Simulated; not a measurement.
Run report: LaNi₄B, molecular dynamics (part 1 of 7)

- system: LaNi₄B (disordered cell, 18 atoms in the cell)
- method: DFT PBE, scalar-relativistic, plane waves, PAW, no spin polarisation

The structure derives from an entry of the Crystallography Open Database. It belongs to a series of runs on one base structure; here: quench, thermostat set-point from 2400 to 300 K.

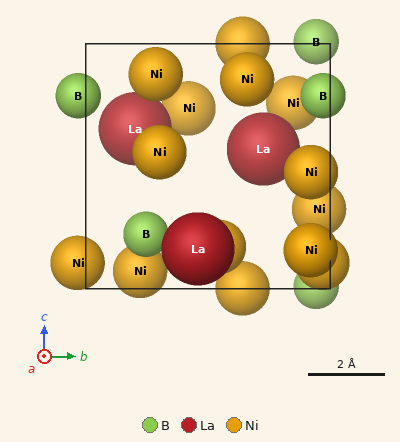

The structure as given in the input (spheres-only view of the cell of the calculation, along the a axis). An atom can appear more than once, as a periodic image.

**The input**
```yaml
crystal:
  lattice:
    - [6.4905839582, 0.0, 0.0]
    - [0.0, 6.4905839582, 0.0]
    - [0.0, 0.0, 6.4905839582]
  atoms:
    - { symbol: B, position: [0.7579841621, 0.9702017746, 0.7881913647] }
    - { symbol: B, position: [0.6876003172, 0.2468037295, 0.222025869] }
    - { symbol: B, position: [0.2496156622, 0.9423471743, 0.0090720483] }
    - { symbol: La, position: [0.0248408213, 0.4592979127, 0.1622228795] }
    - { symbol: La, position: [0.3238462456, 0.2026163183, 0.653194422] }
    - { symbol: La, position: [0.4025917264, 0.7265194318, 0.570209166] }
    - { symbol: Ni, position: [0.9381751667, 0.9199892803, 0.1568082753] }
    - { symbol: Ni, position: [0.0516640047, 0.4204907192, 0.7364016779] }
    - { symbol: Ni, position: [0.347173643, 0.6416189708, 0.0006910848] }
    - { symbol: Ni, position: [0.8000730558, 0.3016860605, 0.557148807] }
    - { symbol: Ni, position: [0.3747637445, 0.2227827556, 0.0720879366] }
    - { symbol: Ni, position: [0.0844982075, 0.8486684296, 0.7588947259] }
    - { symbol: Ni, position: [0.3031503072, 0.953986557, 0.3249091271] }
    - { symbol: Ni, position: [0.7498847239, 0.6599342302, 0.8550540192] }
    - { symbol: Ni, position: [0.6678783628, 0.2865731353, 0.8758670795] }
    - { symbol: Ni, position: [0.59077838, 0.9675096474, 0.1049814342] }
    - { symbol: Ni, position: [0.6127330175, 0.5449304484, 0.1704367046] }
    - { symbol: Ni, position: [0.7726933579, 0.9209915345, 0.4759002317] }
basis:
  ecutwfc: 420
kpoints:
  mp_grid: { grid: [1, 1, 1] }
hamiltonian:
  xc: pbe
scf:
  occupations: { method: gaussian, width: 0.1 }
  convergence: { dr2_threshold: 1.0e-06 }
output:
  forces: true
  stress: true
  eigenvalues: true
md:
  timestep: 2.0
  n_steps: 240
  ensemble: nvt_langevin
  friction: 0.04
  temperature: 2400
  initial_velocities: maxwell_boltzmann
  seed: 922342
  temperature_schedule: [{ n_steps: 240, end_temperature: 300 }]
```

Run on 8 threads of Arm Neoverse V2, 24 GiB of memory available, shared host.

Run as:
```bash
dft run input.yaml --threads 8 --pin off --max-ram 14336MiB --backend cpu --events-out ev --progress --plain --runs-dir out
```

**The program's output**
```
Warning: md: disabling space-group detection — thermal motion breaks the input geometry's symmetry, so no spatial operation reduces the k-mesh or symmetrises the density; time reversal is kept, so that k and −k are solved as one point where they differ and the mesh holds both, and exact exchange and, on two spinor components, a DFT+U term hold to it where the run has them: on two components no moment then forms, and a state that bears one, which a typed moment (crystal.atoms[].spin; refused beside efield: under a hybrid functional) reaches, can lie lower, under hf by electronvolts; crystal.symmetry.detect: false (a key that needs symmetry detection or time reversal refuses this as the deck is read) with time_reversal: false beside it drops time reversal too
Warning: scf.convergence.dr2_threshold = 1e-6 eV is looser than this run's default, which is 1e-7 eV or tighter. The error in the forces grows as the threshold's square root, so leave the key out unless less accurate forces are enough
Warning: output.stress: scf.convergence.dr2_threshold = 1e-6 eV is looser than the 1.8e-9 eV advised for a printed stress (1e-10 eV for each atom of the cell: 18). What an SCF threshold leaves in a stress goes as its square root, and in the free energy as the threshold itself, and one threshold admits the most on a small cell: of the crystals measured, under no hybrid functional and no lock of the moments, on runs that ended without the residual-converged pass, on stresses that held no estimate of that error, the worst erred by over 100 MPa in a component at 1e-7 eV an atom and by under 5 at 1e-10. Set scf.convergence.dr2_threshold to 1.8e-9 eV or tighter. The threshold is an SCF's pass mark: one that does not reach it within its budget of iterations ends unconverged, or closes short of it on a stop that the run arms, and scf.convergence.dr2_threshold's page says what that costs each kind of run
Engine: dft, aarch64-unknown-linux-gnu
Pseudopotentials: kind: paw
Pseudopotential: B, paw, valence charge 3, recommended cutoff 420 eV (normal), B.paw
Pseudopotential: La, paw, valence charge 11, recommended cutoff 420 eV (normal), La.paw
Pseudopotential: Ni, paw, valence charge 18, recommended cutoff 420 eV (normal), Ni.paw
Functional definition: PBE
  parameter kappa = 0.804
  parameter beta = 0.06672455060314922
  exchange = pbe_x(kappa = kappa, mu = beta*pi^2/3)
  correlation = pbe_c(beta = beta)
Crystal: 18 atoms, lattice volume = 273.433 Å³
Basis set: ecut = 420 eV, 5377 PW (Γ), exchange–correlation on 90×90×90 points (8 copies of the dense FFT grid, shifted against one another)
Bands: 155, of which v1, the nominal top of the filled ones, is band 129 counted from 1 (128 counted from 0)
Symmetry: 1 space group operations
k-points: 1
Non-local potential: B, projectors of the file, l = 0: 2, l = 1: 2, l = 2: 1
Non-local potential: La, projectors of the file, l = 0: 3, l = 1: 2, l = 2: 2, l = 3: 3
Non-local potential: Ni, projectors of the file, l = 0: 3, l = 1: 2, l = 2: 3, l = 3: 1
PAW form: soft (Blöchl's): semilocal exchange-correlation on the pseudo side does not see the compensation charge
PAW one-centre angular grid: B, 110 points (default); XC on 64 Gauss nodes
PAW one-centre angular grid: La, 590 points (default); XC on 64 Gauss nodes
PAW one-centre angular grid: Ni, 590 points (default); XC on 64 Gauss nodes
Initial density: superposition of atomic densities (neutral atoms: chi_scale 0, normalization atom), corrected by the library's trained network
Initial wavefunctions: pseudopotential atomic-orbital guess
Functional: x = pbe(κ = 0.804, μ = 0.2195149727645171), c = pbe(β = 0.06672455060314922)
SCF iter   1: F=—  HF=-89292.363458 eV  |F-HF|=—  |Δ(HF+E_count)|=         —  Δρ=2.99e-2  dr2=2.02e0  ethr=1.77e-3  ⟨swp⟩=6.0  Hψ=567  notcnv=0
preconditioner: auto → Kerker (q_TF=auto, 2.702 Å⁻¹)  [metal: Δε(μ)=0.014 eV  Ē_g=5.910 eV  σ=0.100 eV  W_gap=0.08  n_scr=80 (ndim 8)  ℏωp=28.0 eV  f_vac=0.004  D(μ)=22.84/eV (n_scr^D=256)]
SCF iter   2: F=—  HF=-89292.186568 eV  |F-HF|=—  |Δ(HF+E_count)|=   1.77e-1  Δρ=1.20e-2  dr2=4.56e-1  ethr=7.82e-4  ⟨swp⟩=2.0  Hψ=185  notcnv=0  defer=12
SCF iter   3: F=—  HF=-89292.124208 eV  |F-HF|=—  |Δ(HF+E_count)|=   6.24e-2  Δρ=3.72e-3  dr2=8.53e-2  ethr=1.77e-4  ⟨swp⟩=2.0  Hψ=274  notcnv=0  defer=12
SCF iter   4: F=—  HF=-89292.115879 eV  |F-HF|=—  |Δ(HF+E_count)|=   8.33e-3  Δρ=1.44e-3  dr2=9.19e-3  ethr=3.31e-5  ⟨swp⟩=2.0  Hψ=138  notcnv=0  defer=12
SCF iter   5: F=—  HF=-89292.114697 eV  |F-HF|=—  |Δ(HF+E_count)|=   1.18e-3  Δρ=7.37e-4  dr2=1.82e-3  ethr=3.56e-6  ⟨swp⟩=2.0  Hψ=203  notcnv=0  defer=12
SCF iter   6: F=—  HF=-89292.114533 eV  |F-HF|=—  |Δ(HF+E_count)|=   1.63e-4  Δρ=3.68e-4  dr2=3.80e-4  ethr=7.06e-7  ⟨swp⟩=2.0  Hψ=267  notcnv=0  defer=12
SCF iter   7: F=—  HF=-89292.114488 eV  |F-HF|=—  |Δ(HF+E_count)|=   4.57e-5  Δρ=2.18e-4  dr2=1.22e-4  ethr=1.47e-7  ⟨swp⟩=2.0  Hψ=209  notcnv=0  defer=18
SCF iter   8: F=—  HF=-89292.114483 eV  |F-HF|=—  |Δ(HF+E_count)|=   4.70e-6  Δρ=1.04e-4  dr2=2.16e-5  ethr=4.73e-8  ⟨swp⟩=2.0  Hψ=191  notcnv=0  defer=18
SCF iter   9: F=—  HF=-89292.114482 eV  |F-HF|=—  |Δ(HF+E_count)|=   9.86e-7  Δρ=4.44e-5  dr2=5.61e-6  ethr=8.35e-9  ⟨swp⟩=2.0  Hψ=254  notcnv=0  defer=18
SCF iter  10: F=-89292.114481 eV  HF=-89292.114482 eV  |F-HF|=6.20e-7  |Δ(HF+E_count)|=   1.64e-7  Δρ=2.07e-5  dr2=9.04e-7  ethr=3.88e-10  ⟨swp⟩=10.0  Hψ=790  notcnv=0
SCF 1 converged in 10 iterations: F = -89292.114481 eV  dr2 = 9.04e-7
  greatest PAW one-centre occupation: 1.001 electrons in one spin orbital (limit 2), on the Ni atom at site 12 (counted from 0), in its partial waves of l = 1
md step     0: t =     0.00 fs  T =  2266.7 K (target 2400.0 K)  F+E_penalty+E_count = -89292.11448129 eV  E_kin = 5.273808 eV  P_inst = -0.9900 GPa  (10 SCF iters)
Initial density: handed on by an earlier stage of this run
Initial wavefunctions: those handed on with the density
iter 1 solved again at ethr=3.01e-5 eV; its pass at ethr=3.10e-3 eV (dr2=7.78e-2 eV) is discarded
SCF iter   1: F=—  HF=-89292.171511 eV  |F-HF|=—  |Δ(HF+E_count)|=         —  Δρ=6.31e-3  dr2=8.28e-2  ethr=3.01e-5  ⟨swp⟩=2.0  Hψ=826  notcnv=0
preconditioner: auto → Kerker (q_TF=auto, 2.702 Å⁻¹)  [metal: Δε(μ)=0.021 eV  Ē_g=5.847 eV  σ=0.100 eV  W_gap=0.12  n_scr=80 (ndim 8)  ℏωp=28.0 eV  f_vac=0.009  D(μ)=23.79/eV (n_scr^D=256)]
SCF iter   2: F=—  HF=-89292.161833 eV  |F-HF|=—  |Δ(HF+E_count)|=   9.68e-3  Δρ=2.78e-3  dr2=2.16e-2  ethr=3.01e-5  ⟨swp⟩=2.0  Hψ=310  notcnv=0
SCF iter   3: F=—  HF=-89292.157672 eV  |F-HF|=—  |Δ(HF+E_count)|=   4.16e-3  Δρ=7.51e-4  dr2=2.32e-3  ethr=8.35e-6  ⟨swp⟩=3.0  Hψ=298  notcnv=0
SCF iter   4: F=—  HF=-89292.157264 eV  |F-HF|=—  |Δ(HF+E_count)|=   4.09e-4  Δρ=3.66e-4  dr2=3.21e-4  ethr=9.00e-7  ⟨swp⟩=2.0  Hψ=224  notcnv=0
SCF iter   5: F=—  HF=-89292.157259 eV  |F-HF|=—  |Δ(HF+E_count)|=   4.40e-6  Δρ=1.50e-4  dr2=4.94e-5  ethr=1.24e-7  ⟨swp⟩=2.0  Hψ=285  notcnv=0
SCF iter   6: F=—  HF=-89292.157255 eV  |F-HF|=—  |Δ(HF+E_count)|=   4.26e-6  Δρ=5.86e-5  dr2=1.01e-5  ethr=1.91e-8  ⟨swp⟩=3.0  Hψ=283  notcnv=0
SCF iter   7: F=—  HF=-89292.157254 eV  |F-HF|=—  |Δ(HF+E_count)|=   4.39e-7  Δρ=2.62e-5  dr2=2.15e-6  ethr=3.91e-9  ⟨swp⟩=2.0  Hψ=156  notcnv=0
SCF iter   8: F=-89292.157254 eV  HF=-89292.157254 eV  |F-HF|=3.62e-7  |Δ(HF+E_count)|=   1.01e-7  Δρ=1.42e-5  dr2=4.78e-7  ethr=3.88e-10  ⟨swp⟩=7.0  Hψ=638  notcnv=0
SCF 2 converged in 8 iterations: F = -89292.157254 eV  dr2 = 4.78e-7
[... from here on the iterations of each SCF are left out, up to the last one ...]
md step     1: t =     2.00 fs  T =  2608.1 K (target 2395.6 K)  F+E_penalty+E_count = -89292.15725400 eV  E_kin = 6.068135 eV  P_inst = -0.8690 GPa  (8 SCF iters)
[... from here on the SCF iterations and repeated set-up lines of each step are left out, up to the last step ...]
SCF 3 converged in 8 iterations: F = -89292.154844 eV  dr2 = 4.45e-7
md step     2: t =     4.00 fs  T =  2574.0 K (target 2386.9 K)  F+E_penalty+E_count = -89292.15484449 eV  E_kin = 5.988957 eV  P_inst = -0.9594 GPa  (8 SCF iters)
SCF 4 converged in 8 iterations: F = -89292.136671 eV  dr2 = 6.72e-7
md step     3: t =     6.00 fs  T =  2697.5 K (target 2378.1 K)  F+E_penalty+E_count = -89292.13667123 eV  E_kin = 6.276170 eV  P_inst = -0.8685 GPa  (8 SCF iters)
SCF 5 converged in 12 iterations: F = -89292.142021 eV  dr2 = 6.28e-7
md step     4: t =     8.00 fs  T =  3296.6 K (target 2369.4 K)  F+E_penalty+E_count = -89292.14202131 eV  E_kin = 7.670190 eV  P_inst = -0.4294 GPa  (12 SCF iters)
SCF 6 converged in 9 iterations: F = -89292.149386 eV  dr2 = 4.13e-7
md step     5: t =    10.00 fs  T =  3229.6 K (target 2360.6 K)  F+E_penalty+E_count = -89292.14938640 eV  E_kin = 7.514343 eV  P_inst = -0.6378 GPa  (9 SCF iters)
SCF 7 converged in 10 iterations: F = -89292.128803 eV  dr2 = 8.48e-7
md step     6: t =    12.00 fs  T =  3028.4 K (target 2351.9 K)  F+E_penalty+E_count = -89292.12880303 eV  E_kin = 7.046175 eV  P_inst = -0.9429 GPa  (10 SCF iters)
SCF 8 converged in 9 iterations: F = -89292.075191 eV  dr2 = 7.81e-7
md step     7: t =    14.00 fs  T =  2743.3 K (target 2343.1 K)  F+E_penalty+E_count = -89292.07519123 eV  E_kin = 6.382675 eV  P_inst = -1.2722 GPa  (9 SCF iters)
SCF 9 converged in 9 iterations: F = -89292.009306 eV  dr2 = 9.09e-7
md step     8: t =    16.00 fs  T =  2683.7 K (target 2334.4 K)  F+E_penalty+E_count = -89292.00930628 eV  E_kin = 6.244200 eV  P_inst = -1.3508 GPa  (9 SCF iters)
SCF 10 converged in 9 iterations: F = -89292.002818 eV  dr2 = 8.81e-7
md step     9: t =    18.00 fs  T =  2629.6 K (target 2325.6 K)  F+E_penalty+E_count = -89292.00281814 eV  E_kin = 6.118225 eV  P_inst = -1.4759 GPa  (9 SCF iters)
SCF 11 converged in 12 iterations: F = -89292.105671 eV  dr2 = 7.76e-7
md step    10: t =    20.00 fs  T =  2493.4 K (target 2316.9 K)  F+E_penalty+E_count = -89292.10567095 eV  E_kin = 5.801268 eV  P_inst = -1.7921 GPa  (12 SCF iters)
SCF 12 converged in 9 iterations: F = -89292.321378 eV  dr2 = 8.99e-7
md step    11: t =    22.00 fs  T =  2414.0 K (target 2308.1 K)  F+E_penalty+E_count = -89292.32137818 eV  E_kin = 5.616520 eV  P_inst = -2.1942 GPa  (9 SCF iters)
SCF 13 converged in 9 iterations: F = -89292.550684 eV  dr2 = 6.12e-7
md step    12: t =    24.00 fs  T =  2384.7 K (target 2299.4 K)  F+E_penalty+E_count = -89292.55068385 eV  E_kin = 5.548503 eV  P_inst = -2.5421 GPa  (9 SCF iters)
SCF 14 converged in 9 iterations: F = -89292.744858 eV  dr2 = 8.09e-7
md step    13: t =    26.00 fs  T =  2081.8 K (target 2290.6 K)  F+E_penalty+E_count = -89292.74485761 eV  E_kin = 4.843764 eV  P_inst = -3.0791 GPa  (9 SCF iters)
SCF 15 converged in 6 iterations: F = -89292.918293 eV  dr2 = 5.30e-7
md step    14: t =    28.00 fs  T =  2144.2 K (target 2281.9 K)  F+E_penalty+E_count = -89292.91829343 eV  E_kin = 4.988908 eV  P_inst = -3.2492 GPa  (6 SCF iters)
SCF 16 converged in 6 iterations: F = -89293.039119 eV  dr2 = 8.62e-7
md step    15: t =    30.00 fs  T =  2148.6 K (target 2273.1 K)  F+E_penalty+E_count = -89293.03911924 eV  E_kin = 4.999075 eV  P_inst = -3.3149 GPa  (6 SCF iters)
SCF 17 converged in 6 iterations: F = -89293.129192 eV  dr2 = 4.70e-7
md step    16: t =    32.00 fs  T =  2808.3 K (target 2264.4 K)  F+E_penalty+E_count = -89293.12919249 eV  E_kin = 6.534087 eV  P_inst = -2.6817 GPa  (6 SCF iters)
SCF 18 converged in 6 iterations: F = -89293.146067 eV  dr2 = 4.34e-7
md step    17: t =    34.00 fs  T =  2274.2 K (target 2255.6 K)  F+E_penalty+E_count = -89293.14606689 eV  E_kin = 5.291316 eV  P_inst = -3.0446 GPa  (6 SCF iters)
SCF 19 converged in 6 iterations: F = -89293.092426 eV  dr2 = 5.65e-7
md step    18: t =    36.00 fs  T =  1609.2 K (target 2246.9 K)  F+E_penalty+E_count = -89293.09242584 eV  E_kin = 3.744209 eV  P_inst = -3.4396 GPa  (6 SCF iters)
SCF 20 converged in 6 iterations: F = -89292.996840 eV  dr2 = 4.46e-7
md step    19: t =    38.00 fs  T =  1648.3 K (target 2238.1 K)  F+E_penalty+E_count = -89292.99684030 eV  E_kin = 3.835074 eV  P_inst = -3.1107 GPa  (6 SCF iters)
SCF 21 converged in 8 iterations: F = -89292.860346 eV  dr2 = 2.59e-7
md step    20: t =    40.00 fs  T =  1440.9 K (target 2229.4 K)  F+E_penalty+E_count = -89292.86034626 eV  E_kin = 3.352488 eV  P_inst = -2.9679 GPa  (8 SCF iters)
SCF 22 converged in 6 iterations: F = -89292.757462 eV  dr2 = 8.28e-7
md step    21: t =    42.00 fs  T =  1129.3 K (target 2220.6 K)  F+E_penalty+E_count = -89292.75746162 eV  E_kin = 2.627474 eV  P_inst = -3.0956 GPa  (6 SCF iters)
SCF 23 converged in 6 iterations: F = -89292.717589 eV  dr2 = 8.33e-7
md step    22: t =    44.00 fs  T =  1445.6 K (target 2211.9 K)  F+E_penalty+E_count = -89292.71758898 eV  E_kin = 3.363472 eV  P_inst = -2.8240 GPa  (6 SCF iters)
SCF 24 converged in 7 iterations: F = -89292.767114 eV  dr2 = 2.94e-7
md step    23: t =    46.00 fs  T =  1591.7 K (target 2203.1 K)  F+E_penalty+E_count = -89292.76711415 eV  E_kin = 3.703488 eV  P_inst = -2.8659 GPa  (7 SCF iters)
SCF 25 converged in 6 iterations: F = -89292.917786 eV  dr2 = 8.26e-7
md step    24: t =    48.00 fs  T =  1902.2 K (target 2194.4 K)  F+E_penalty+E_count = -89292.91778630 eV  E_kin = 4.425871 eV  P_inst = -2.9054 GPa  (6 SCF iters)
SCF 26 converged in 7 iterations: F = -89293.093018 eV  dr2 = 2.54e-7
md step    25: t =    50.00 fs  T =  2026.1 K (target 2185.6 K)  F+E_penalty+E_count = -89293.09301818 eV  E_kin = 4.714194 eV  P_inst = -3.1195 GPa  (7 SCF iters)
SCF 27 converged in 7 iterations: F = -89293.277339 eV  dr2 = 1.45e-7
md step    26: t =    52.00 fs  T =  2182.3 K (target 2176.9 K)  F+E_penalty+E_count = -89293.27733911 eV  E_kin = 5.077489 eV  P_inst = -3.3186 GPa  (7 SCF iters)
SCF 28 converged in 6 iterations: F = -89293.441445 eV  dr2 = 4.79e-7
md step    27: t =    54.00 fs  T =  2169.5 K (target 2168.1 K)  F+E_penalty+E_count = -89293.44144451 eV  E_kin = 5.047725 eV  P_inst = -3.6648 GPa  (6 SCF iters)
SCF 29 converged in 6 iterations: F = -89293.570891 eV  dr2 = 6.58e-7
md step    28: t =    56.00 fs  T =  2400.4 K (target 2159.4 K)  F+E_penalty+E_count = -89293.57089094 eV  E_kin = 5.584870 eV  P_inst = -3.7021 GPa  (6 SCF iters)
SCF 30 converged in 6 iterations: F = -89293.672230 eV  dr2 = 6.57e-7
md step    29: t =    58.00 fs  T =  2417.2 K (target 2150.6 K)  F+E_penalty+E_count = -89293.67223022 eV  E_kin = 5.624069 eV  P_inst = -3.7902 GPa  (6 SCF iters)
SCF 31 converged in 8 iterations: F = -89293.719140 eV  dr2 = 6.02e-7
md step    30: t =    60.00 fs  T =  2202.5 K (target 2141.9 K)  F+E_penalty+E_count = -89293.71913977 eV  E_kin = 5.124517 eV  P_inst = -3.9539 GPa  (8 SCF iters)
SCF 32 converged in 6 iterations: F = -89293.705550 eV  dr2 = 5.91e-7
md step    31: t =    62.00 fs  T =  1950.3 K (target 2133.1 K)  F+E_penalty+E_count = -89293.70554993 eV  E_kin = 4.537824 eV  P_inst = -4.0564 GPa  (6 SCF iters)
SCF 33 converged in 6 iterations: F = -89293.640220 eV  dr2 = 4.89e-7
md step    32: t =    64.00 fs  T =  1971.6 K (target 2124.4 K)  F+E_penalty+E_count = -89293.64021981 eV  E_kin = 4.587183 eV  P_inst = -3.9215 GPa  (6 SCF iters)
SCF 34 converged in 7 iterations: F = -89293.572433 eV  dr2 = 4.15e-7
md step    33: t =    66.00 fs  T =  2369.3 K (target 2115.6 K)  F+E_penalty+E_count = -89293.57243257 eV  E_kin = 5.512682 eV  P_inst = -3.5023 GPa  (7 SCF iters)
SCF 35 converged in 6 iterations: F = -89293.482612 eV  dr2 = 4.38e-7
md step    34: t =    68.00 fs  T =  2370.6 K (target 2106.9 K)  F+E_penalty+E_count = -89293.48261210 eV  E_kin = 5.515638 eV  P_inst = -3.3995 GPa  (6 SCF iters)
SCF 36 converged in 7 iterations: F = -89293.379093 eV  dr2 = 1.75e-7
md step    35: t =    70.00 fs  T =  2234.5 K (target 2098.1 K)  F+E_penalty+E_count = -89293.37909285 eV  E_kin = 5.199073 eV  P_inst = -3.4163 GPa  (7 SCF iters)
SCF 37 converged in 6 iterations: F = -89293.310607 eV  dr2 = 9.55e-7
md step    36: t =    72.00 fs  T =  2005.4 K (target 2089.4 K)  F+E_penalty+E_count = -89293.31060658 eV  E_kin = 4.665822 eV  P_inst = -3.5360 GPa  (6 SCF iters)
SCF 38 converged in 6 iterations: F = -89293.262732 eV  dr2 = 2.76e-7
md step    37: t =    74.00 fs  T =  2119.4 K (target 2080.6 K)  F+E_penalty+E_count = -89293.26273203 eV  E_kin = 4.931196 eV  P_inst = -3.3566 GPa  (6 SCF iters)
SCF 39 converged in 6 iterations: F = -89293.220930 eV  dr2 = 8.10e-7
md step    38: t =    76.00 fs  T =  1875.9 K (target 2071.9 K)  F+E_penalty+E_count = -89293.22092968 eV  E_kin = 4.364733 eV  P_inst = -3.5458 GPa  (6 SCF iters)
SCF 40 converged in 6 iterations: F = -89293.176897 eV  dr2 = 6.54e-7
md step    39: t =    78.00 fs  T =  1623.1 K (target 2063.1 K)  F+E_penalty+E_count = -89293.17689701 eV  E_kin = 3.776478 eV  P_inst = -3.7696 GPa  (6 SCF iters)
SCF 41 converged in 8 iterations: F = -89293.110439 eV  dr2 = 3.06e-7
md step    40: t =    80.00 fs  T =  1633.5 K (target 2054.4 K)  F+E_penalty+E_count = -89293.11043875 eV  E_kin = 3.800644 eV  P_inst = -3.7062 GPa  (8 SCF iters)
SCF 42 converged in 6 iterations: F = -89292.992824 eV  dr2 = 9.26e-7
```

Run time: the PBE dynamics run behind this (18 atoms in its input) took 3.4 min of wall time on 8 threads of Arm Neoverse V2. The machine was shared, and the program was a development build.
